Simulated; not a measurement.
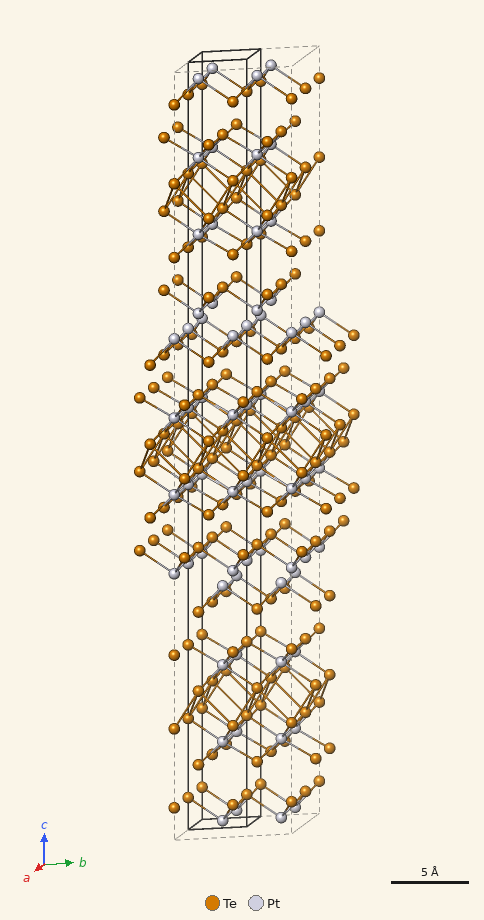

Ball-and-stick representation of a periodic structure, projected slightly off an axis. A 2×2×1 array of cells is drawn; the conventional unit cell has the solid edges. A few atoms beyond the faces are included.

The material is Te3Pt2. Space group R-3m (No. 166), lattice rhombohedral (trigonal R). Content of the cell: 18 Te, 12 Pt (Z = 6).

The structure was taken from a structure as deposited in the Crystallography Open Database. Earlier steps of the study may have refined or changed the cell and positions. A calculation with the program used it as input.

At this level of theory the cell isn't at rest (force components up to 1.3 eV/Å), so its distances can differ from those at equilibrium, the more so the softer the solid.

The PBE+D3(BJ) single point behind this (10 atoms in its input) took 20 s on 2 threads of Arm Neoverse V1, with a peak memory of 0.89 GiB. The host was shared, and the program was a development build.
